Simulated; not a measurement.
```
Ba Mn As
1.0
     4.26368    0.00000    0.00000
     0.00000    4.26368    0.00000
     0.00000    0.00000   13.38097
Ba Mn As
2 4 4
Cartesian
  0.0000 0.0000 0.0000
  2.1318 2.1318 6.6905
  0.0000 2.1318 3.3452
  2.1318 0.0000 10.0357
  2.1318 0.0000 3.3452
  0.0000 2.1318 10.0357
  2.1318 2.1318 1.8476
  0.0000 0.0000 8.5381
  0.0000 0.0000 4.8428
  2.1318 2.1318 11.5333
```

Space group I4/mmm; a structure from a database of computed crystals, not necessarily the ambient phase; not relaxed (largest force 0.6 eV/Å); computed pressure about −4 GPa in this cell; the SCF solution may not be the lowest one; the program warned that another magnetic order may lie lower; spin-polarised.

All numbers below come from an electronic-structure code, DFT PBE, scalar-relativistic, plane waves, PAW.

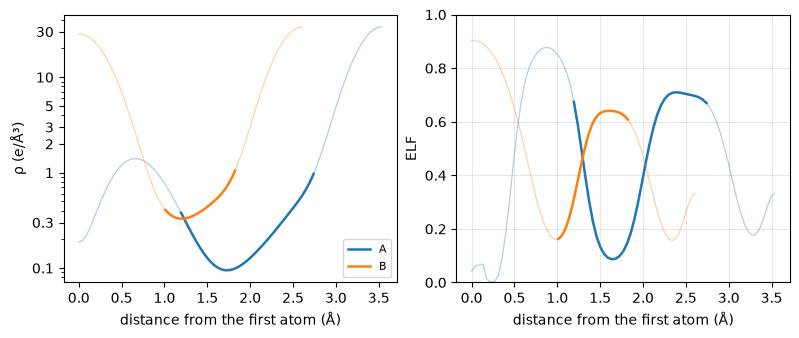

BaMn2As2. Valence electron density and ELF along straight lines between neighbouring atoms. Thin, pale parts lie inside the atomic spheres.

The density is the valence pseudo-density of a PAW calculation; it isn't the true density close to the nuclei.

Which curve belongs to which contact (Ba–As and Mn–As)? The first atom named is at distance zero.

Curve A: Ba–As (3.54 Å): ρ at the midpoint is about 0.1 e/Å³; the ELF peaks at about 0.70 in the valence shell of As, 1.1 Å from its nucleus, and drops to about 0.10 between the two atoms: no localised pair shows between them. Curve B: Mn–As (2.61 Å): ρ at the midpoint is about 0.34 e/Å³; the ELF is about 0.50 at the midpoint.

Run time: the PBE single point behind this (5 atoms in its input) needed 2.3 min of wall time on one thread of Intel Xeon at 2.8 GHz (Skylake/Cascade Lake), with a peak memory of 1.4 GiB. Launch command: `dft run input.yaml --threads 1 --pin off --max-ram 2560MiB --backend cpu --events-out ev --progress --plain --runs-dir out`. The host was shared with other jobs. The program was a development build.
